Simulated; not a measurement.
Ti12H: geometry relaxation (part 1 of 2)

- system: Ti12H (slab, 13 atoms in the cell)
- method: DFT PBE, scalar-relativistic, plane waves, PAW, PAW set soft_1, no spin polarisation

The structure derives from an entry of the Crystallography Open Database. The input holds or restrains some coordinates.

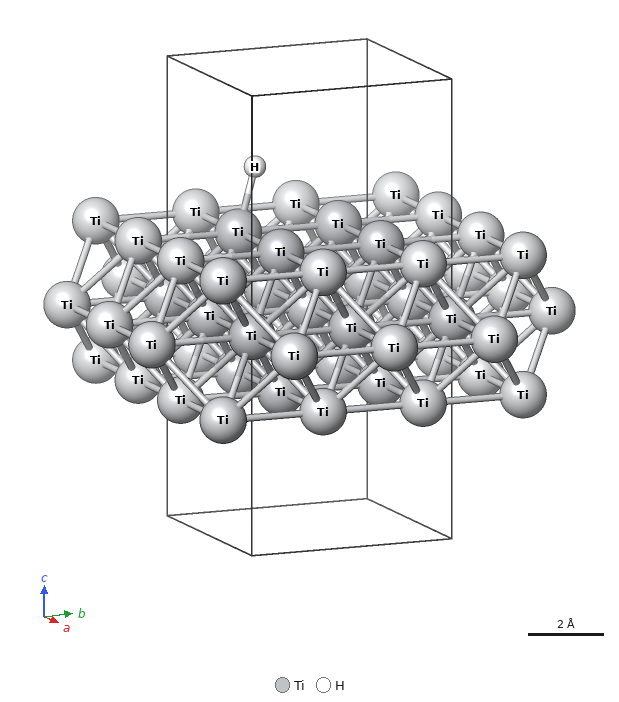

The starting structure (ball-and-stick view of the cell of the calculation, with the vacuum cut short, seen slightly off an axis; neighbours outside the cell are drawn fainter). An atom can appear more than once, as a periodic image.

Results in brief:

- outcome: converged under the restraints of the input
- electrons treated: 145
- free energy: −30004.4398 eV
- work function, top face: 4.40 eV
- work function, bottom face: 3.81 eV
- Fermi energy: 1.563 eV
- gap on the k-point mesh: none (metallic)
- final volume: 652.84 Å³
- work function (upper face): 4.40 eV
- largest force (length of the vector) at the end, held atoms and coordinates included: 0.448 eV/Å
- hardware: 4 threads of AMD EPYC (Zen 5), 32 GiB of memory available, shared host
- wall time: 12 s (CPU time 46 s)
- peak memory: 1.6 GiB

Input:
```yaml
crystal:
  lattice:
    - [5.8150893848, 0.0, 0.0]
    - [0.0, 5.8150893848, 0.0]
    - [0.0, 0.0, 19.3059824399]
  atoms:
    - { symbol: Ti, position: [0.25, 0.25, 0.2071896632] }
    - { symbol: Ti, position: [0.25, 0.75, 0.2071896632] }
    - { symbol: Ti, position: [0.75, 0.25, 0.2071896632] }
    - { symbol: Ti, position: [0.75, 0.75, 0.2071896632] }
    - { symbol: Ti, position: [0.0, 0.0, 0.3057583539] }
    - { symbol: Ti, position: [0.0, 0.5, 0.3057583539] }
    - { symbol: Ti, position: [0.5, 0.0, 0.3057583539] }
    - { symbol: Ti, position: [0.5, 0.5, 0.3057583539] }
    - { symbol: Ti, position: [0.25, 0.25, 0.4043297182] }
    - { symbol: Ti, position: [0.25, 0.75, 0.4043297182] }
    - { symbol: Ti, position: [0.75, 0.25, 0.4043297182] }
    - { symbol: Ti, position: [0.75, 0.75, 0.4043297182] }
    - { symbol: H, position: [0.25, 0.3333333333, 0.4951816499] }
basis:
  ecutwfc: 420
kpoints:
  mp_grid: { grid: [5, 5, 1] }
hamiltonian:
  xc: pbe
  pseudopotentials: { kind: paw, paw: { folder: soft_1 } }
scf:
  occupations: { method: gaussian, width: 0.1 }
output:
  forces: true
  eigenvalues: true
relax:
  adjacent_minimum: "off"
  f_tol: 0.025
  max_steps: 16
  constraints:
    - { sites: [0, 1, 2, 3, 4, 5, 6, 7, 8, 9, 10, 11] }
    - { sites: [12], fix: xy }
efield:
  axis: 3
  dipole_correction: true
  ramp_width: 0.04
```

Command:
```bash
dft run input.yaml --threads 4 --pin off --max-ram 12288MiB --backend cpu --events-out ev --progress --plain --runs-dir out
```

The program's output:
```
Engine: dft, x86_64-unknown-linux-gnu
Pseudopotentials: kind: paw
Pseudopotential: Ti, paw, valence charge 12, recommended cutoff 420 eV (normal), [file]
Pseudopotential: H, paw, valence charge 1, recommended cutoff 420 eV (normal), [file]
Functional definition: PBE
  parameter kappa = 0.804
  parameter beta = 0.06672455060314922
  exchange = pbe_x(kappa = kappa, mu = beta*pi^2/3)
  correlation = pbe_c(beta = beta)
Crystal: 13 atoms, lattice volume = 652.837 Å³
Basis set: ecut = 420 eV, 12829 PW (Γ), exchange–correlation on 80×80×270 points (8 copies of the dense FFT grid, shifted against one another)
Bands: 87, of which v1, the nominal top of the filled ones, is band 73 counted from 1 (72 counted from 0)
Symmetry: 2 space group operations
Space group: Pm (ITA 6), of the structure as read, at distance tolerance 8.7e-5 Å
k-points: 9 of 25 (time reversal used)
Non-local potential: Ti, projectors of the file, l = 0: 3, l = 1: 2, l = 2: 3, l = 3: 1
Non-local potential: H, projectors of the file, l = 0: 2, l = 1: 1
PAW form: soft (Blöchl's): semilocal exchange-correlation on the pseudo side does not see the compensation charge
PAW one-centre angular grid: Ti, 590 points (default); XC on 64 Gauss nodes
PAW one-centre angular grid: H, 110 points (default); XC on 64 Gauss nodes
Initial density: superposition of atomic densities (neutral atoms: chi_scale 0, normalization atom)
Initial wavefunctions: pseudopotential atomic-orbital guess
Functional: x = pbe(κ = 0.804, μ = 0.2195149727645171), c = pbe(β = 0.06672455060314922)
SCF iter   1: F=—  HF=-30021.100297 eV  |F-HF|=—  |Δ(HF+E_count)|=         —  Δρ=6.32e-2  dr2=1.53e2  ethr=3.10e-3  p=0.000 e·Å  D=2.79e-8 V/Å  ΔV_dip=-0.00 eV  dr2_dipole=1.22e0  V_vac-E_F(+/−)=8.20/8.20 eV  ⟨swp⟩=10.0  Hψ=3925  notcnv=0
efield: sawtooth ramp at fractional position 0.8312 (placed from the atoms, in the widest stretch of the axis that holds none; the zero of the levels goes with the place), width 0.0400; the density the first Hamiltonian is built on has a dipole p = 0.000 e·Å; the dipole correction subtracts the counter field D = 2.79e-8 V/Å, which shifts the + side's vacuum level by -0.00 eV against the − side's; the planar-averaged density in the ramp window peaks in size at 4.7e-7 e/Å³
preconditioner: auto → LDOS  [metal: Δε(μ)=0.047 eV  Ē_g=2.911 eV  σ=0.100 eV  W_gap=0.25  n_scr=92 (ndim 8)  ℏωp=10.2 eV  f_vac=0.559  D(μ)=9.42/eV (n_scr^D=48)  β→1.0]
SCF iter   2: F=—  HF=-30033.789129 eV  |F-HF|=—  |Δ(HF+E_count)|=    1.27e1  Δρ=9.12e-2  dr2=5.02e2  ethr=3.10e-3  p=-0.540 e·Å  D=-1.50e-1 V/Å  ΔV_dip=2.89 eV  dr2_dipole=5.79e1  V_vac-E_F(+/−)=1.94/-0.95 eV  ⟨swp⟩=14.0  Hψ=5751  notcnv=0  defer=54  recentre
SCF iter   3: F=—  HF=-30005.911151 eV  |F-HF|=—  |Δ(HF+E_count)|=    2.79e1  Δρ=1.60e-2  dr2=1.33e1  ethr=3.10e-3  p=-0.167 e·Å  D=-4.62e-2 V/Å  ΔV_dip=0.89 eV  dr2_dipole=3.61e-1  V_vac-E_F(+/−)=6.00/5.12 eV  ⟨swp⟩=10.2  Hψ=3877  notcnv=0  defer=27
SCF iter   4: F=—  HF=-30004.485248 eV  |F-HF|=—  |Δ(HF+E_count)|=    1.43e0  Δρ=6.07e-3  dr2=4.90e-1  ethr=3.10e-3  p=0.112 e·Å  D=3.09e-2 V/Å  ΔV_dip=-0.60 eV  dr2_dipole=7.89e-4  V_vac-E_F(+/−)=4.88/5.47 eV  ⟨swp⟩=5.1  Hψ=1602  notcnv=0  defer=28
SCF iter   5: F=—  HF=-30004.455488 eV  |F-HF|=—  |Δ(HF+E_count)|=   2.98e-2  Δρ=3.56e-3  dr2=2.62e-1  ethr=3.38e-4  p=0.005 e·Å  D=1.43e-3 V/Å  ΔV_dip=-0.03 eV  dr2_dipole=6.34e-3  V_vac-E_F(+/−)=4.70/4.73 eV  ⟨swp⟩=4.6  Hψ=1165  notcnv=0  defer=30
SCF iter   6: F=—  HF=-30004.446478 eV  |F-HF|=—  |Δ(HF+E_count)|=   9.01e-3  Δρ=3.75e-3  dr2=1.74e-1  ethr=1.81e-4  p=-0.064 e·Å  D=-1.76e-2 V/Å  ΔV_dip=0.34 eV  dr2_dipole=1.06e-2  V_vac-E_F(+/−)=4.49/4.16 eV  ⟨swp⟩=3.0  Hψ=1187  notcnv=0  defer=25
SCF iter   7: F=—  HF=-30004.441283 eV  |F-HF|=—  |Δ(HF+E_count)|=   5.20e-3  Δρ=1.85e-3  dr2=5.63e-2  ethr=1.20e-4  p=-0.075 e·Å  D=-2.09e-2 V/Å  ΔV_dip=0.40 eV  dr2_dipole=2.66e-3  V_vac-E_F(+/−)=4.49/4.08 eV  ⟨swp⟩=2.3  Hψ=1058  notcnv=0  defer=24
SCF iter   8: F=—  HF=-30004.438657 eV  |F-HF|=—  |Δ(HF+E_count)|=   2.63e-3  Δρ=5.76e-4  dr2=9.41e-3  ethr=3.88e-5  p=-0.091 e·Å  D=-2.53e-2 V/Å  ΔV_dip=0.49 eV  dr2_dipole=2.90e-4  V_vac-E_F(+/−)=4.46/3.97 eV  ⟨swp⟩=2.4  Hψ=890  notcnv=0  defer=23
SCF iter   9: F=—  HF=-30004.439647 eV  |F-HF|=—  |Δ(HF+E_count)|=   9.89e-4  Δρ=2.72e-4  dr2=5.84e-3  ethr=6.49e-6  p=-0.112 e·Å  D=-3.09e-2 V/Å  ΔV_dip=0.60 eV  dr2_dipole=1.61e-3  V_vac-E_F(+/−)=4.41/3.81 eV  ⟨swp⟩=3.3  Hψ=1077  notcnv=0  defer=22
SCF iter  10: F=—  HF=-30004.439686 eV  |F-HF|=—  |Δ(HF+E_count)|=   3.88e-5  Δρ=1.61e-4  dr2=1.16e-3  ethr=4.03e-6  p=-0.113 e·Å  D=-3.12e-2 V/Å  ΔV_dip=0.60 eV  dr2_dipole=3.74e-4  V_vac-E_F(+/−)=4.42/3.81 eV  ⟨swp⟩=1.7  Hψ=778  notcnv=0  defer=22
SCF iter  11: F=—  HF=-30004.439695 eV  |F-HF|=—  |Δ(HF+E_count)|=   8.94e-6  Δρ=4.89e-5  dr2=3.51e-5  ethr=7.99e-7  p=-0.113 e·Å  D=-3.14e-2 V/Å  ΔV_dip=0.61 eV  dr2_dipole=1.38e-6  V_vac-E_F(+/−)=4.41/3.81 eV  ⟨swp⟩=2.3  Hψ=966  notcnv=0  defer=22
SCF iter  12: F=-30004.439736 eV  HF=-30004.439733 eV  |F-HF|=3.35e-6  |Δ(HF+E_count)|=   3.82e-5  Δρ=2.08e-5  dr2=8.42e-6  ethr=1.08e-8  p=-0.113 e·Å  D=-3.13e-2 V/Å  ΔV_dip=0.60 eV  dr2_dipole=2.06e-7  V_vac-E_F(+/−)=4.41/3.81 eV  ⟨swp⟩=25.8  Hψ=5073  notcnv=0
SCF 1 converged in 12 iterations: F = -30004.439736 eV  dr2 = 8.42e-6
  greatest PAW one-centre occupation: 0.999 electrons in one spin orbital (limit 2), on the Ti atom at site 6 (counted from 0), in its partial waves of l = 0
relax step   1: F+E_penalty+E_count = -30004.43973614 eV  Δ(F+E_penalty+E_count) = +0.000e0 eV  max|allowed force component| = 3.557e-2 eV/Å  Δτ_max = 0.0000 Å  (12 SCF iters, dr2 threshold 1.56e-5 eV, accepted)
Initial density: handed on by an earlier stage of this run
Initial wavefunctions: those handed on with the density
iter 1 solved again at ethr=3.76e-7 eV; its pass at ethr=3.10e-3 eV (dr2=5.45e-4 eV) is discarded
SCF iter   1: F=—  HF=-30004.439600 eV  |F-HF|=—  |Δ(HF+E_count)|=         —  Δρ=1.86e-4  dr2=5.52e-4  ethr=3.76e-7  p=-0.113 e·Å  D=-3.13e-2 V/Å  ΔV_dip=0.60 eV  dr2_dipole=3.98e-5  V_vac-E_F(+/−)=4.41/3.81 eV  ⟨swp⟩=2.0  Hψ=1923  notcnv=0
efield: sawtooth ramp at fractional position 0.8312 (handed on by an earlier solve), width 0.0400; the density the first Hamiltonian is built on has a dipole p = -0.113 e·Å; the dipole correction subtracts the counter field D = -3.13e-2 V/Å, which shifts the + side's vacuum level by +0.60 eV against the − side's; the planar-averaged density in the ramp window peaks in size at 6.5e-6 e/Å³
preconditioner: auto → LDOS  [metal: Δε(μ)=0.040 eV  Ē_g=2.207 eV  σ=0.100 eV  W_gap=0.22  n_scr=92 (ndim 8)  ℏωp=10.2 eV  f_vac=0.581  D(μ)=29.06/eV (n_scr^D=260)  β→1.0]
SCF iter   2: F=—  HF=-30004.439560 eV  |F-HF|=—  |Δ(HF+E_count)|=   4.00e-5  Δρ=5.73e-5  dr2=3.35e-5  ethr=3.76e-7  p=-0.111 e·Å  D=-3.08e-2 V/Å  ΔV_dip=0.59 eV  dr2_dipole=5.56e-7  V_vac-E_F(+/−)=4.41/3.81 eV  ⟨swp⟩=2.0  Hψ=960  notcnv=0
SCF iter   3: F=—  HF=-30004.439821 eV  |F-HF|=—  |Δ(HF+E_count)|=   2.61e-4  Δρ=3.63e-5  dr2=1.81e-5  ethr=2.31e-8  p=-0.111 e·Å  D=-3.08e-2 V/Å  ΔV_dip=0.59 eV  dr2_dipole=1.65e-6  V_vac-E_F(+/−)=4.40/3.81 eV  ⟨swp⟩=2.8  Hψ=1369  notcnv=0
SCF iter   4: F=—  HF=-30004.439821 eV  |F-HF|=—  |Δ(HF+E_count)|=   5.46e-7  Δρ=1.20e-5  dr2=3.21e-6  ethr=1.25e-8  p=-0.111 e·Å  D=-3.07e-2 V/Å  ΔV_dip=0.59 eV  dr2_dipole=4.93e-7  V_vac-E_F(+/−)=4.40/3.81 eV  ⟨swp⟩=2.0  Hψ=967  notcnv=0
SCF iter   5: F=—  HF=-30004.439821 eV  |F-HF|=—  |Δ(HF+E_count)|=   2.08e-7  Δρ=5.30e-6  dr2=4.87e-7  ethr=2.21e-9  p=-0.111 e·Å  D=-3.07e-2 V/Å  ΔV_dip=0.59 eV  dr2_dipole=6.58e-8  V_vac-E_F(+/−)=4.40/3.81 eV  ⟨swp⟩=2.0  Hψ=965  notcnv=0
SCF iter   6: F=-30004.439821 eV  HF=-30004.439821 eV  |F-HF|=5.97e-9  |Δ(HF+E_count)|=   4.44e-8  Δρ=1.55e-6  dr2=5.19e-8  ethr=6.90e-11  p=-0.111 e·Å  D=-3.07e-2 V/Å  ΔV_dip=0.59 eV  dr2_dipole=6.63e-9  V_vac-E_F(+/−)=4.40/3.81 eV  ⟨swp⟩=9.8  Hψ=2875  notcnv=0
SCF 2 converged in 6 iterations: F = -30004.439821 eV  dr2 = 5.19e-8
relax step   2: F+E_penalty+E_count = -30004.43982095 eV  Δ(F+E_penalty+E_count) = -8.481e-5 eV  max|allowed force component| = 1.360e-2 eV/Å  Δτ_max = 0.0073 Å  (6 SCF iters, accepted)
```

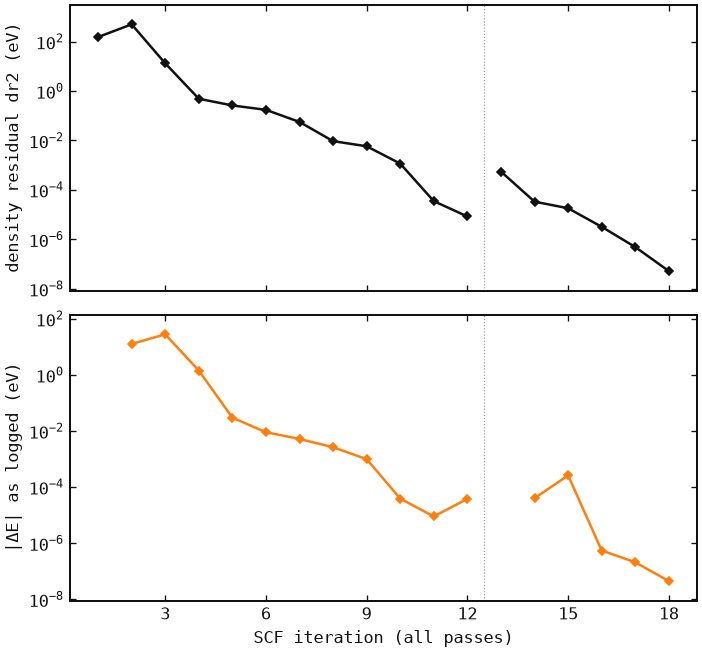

Convergence of the self-consistent field: density residual dr2 and size of the energy change against the SCF iteration. The dotted lines part the SCF passes of the relaxation: geometry steps, rejected trials and re-solves on a re-selected basis. The passes take 12 and 6 iterations.

```
SCF converged after 6 iterations
Free energy (F): -30004.439821 eV
Harris-Foulkes:  -30004.439821 eV  (|F-HF|=5.97e-9)
Internal energy: -30004.294538 eV  (E = F + TS)
E sigma→0 (E₀):  -30004.367179 eV
Entropy (-TS):   -0.145283 eV (-11.176 meV/atom)
Fermi energy:    1.563019 eV
Dipole field:    D = -0.030752 V/Å  (p = -0.110947 e·Å, saw-weighted, corrected)
Work function:   Φ+ = 4.4035 eV   Φ− = 3.8097 eV
Levels:          The Fermi level and band energies are counted from a zero that moves with the ramp; work functions are not
--- Per-component energies (eV) ---
  E_band       = -3567.903556
  E_kinetic    = 3385.555998
  E_local      = -101420.190988  (includes V_loc(G=0)·N_el)
  E_nonlocal   = 732.170543
  E_hartree    = 48789.022581
  E_xc         = -1395.154590
  E_vxc        = -1746.466567  (∫ρ·V_xc dr)
  E_paw        = -12509.943110  (= ΣΔE_a)
  E_vpaw       = -2093.166816  (= ΣTr[D̂ρ^β])
  E_aug_tail   = -0.001826  (compensation charges beyond the density's cutoff)
  E_efield     = 0.001706  (sawtooth field / dipole correction)
  E_vefield    = -3.794925  (∫n·V_field dr)
  E_ewald      = 32414.245150
  E_smearing   = -0.145283  (= −TS)
  E_closure    = 0.000000  (closes the sum)
  Σ components = -30004.439821   (vs F -30004.439821, Δ=0.00e0)
```
